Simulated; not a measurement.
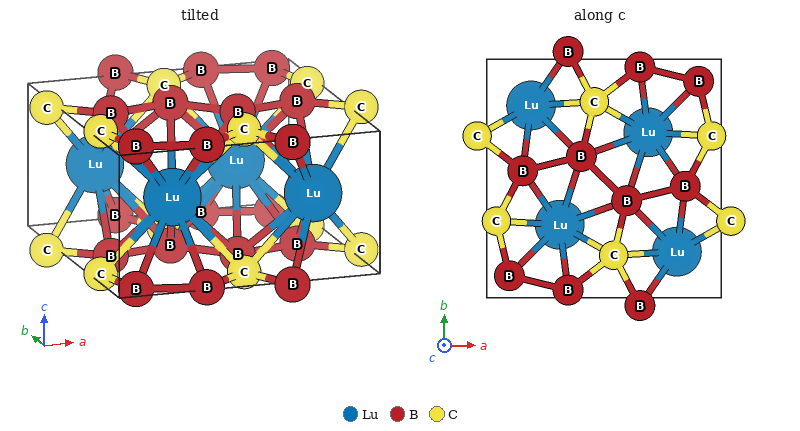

We look at a ball-and-stick model of the crystal slightly off an axis and along the c axis. Thin lines show the conventional unit cell, with boundary atoms drawn in all their periodic places.

Cell: a = 6.655 Å, b = 6.773 Å, c = 3.577 Å, α = 90.00°, β = 90.00°, γ = 90.00°.

The composition is LuB2C.

### What space-group symmetry does the structure have?

Pbam (No. 55), with Lu on 4h, B on 4g, B on 4g and C on 4g.

### What is the coordination of Lu?

Ten B and four C (about 2.6 to 2.7 Å to B, 2.5 Å to C).

### How far does the bonding extend?

The bonds build a three-dimensional framework.

The starting point was a structure listed in the Materials Project. Earlier steps of the study may have refined or changed the cell and positions. It went into a calculation with the program.

Cost: the run behind this (16 atoms in its input) took 1.7 min on one thread of Arm Neoverse V1. The host was shared, so the time is rough. The program was a development build.
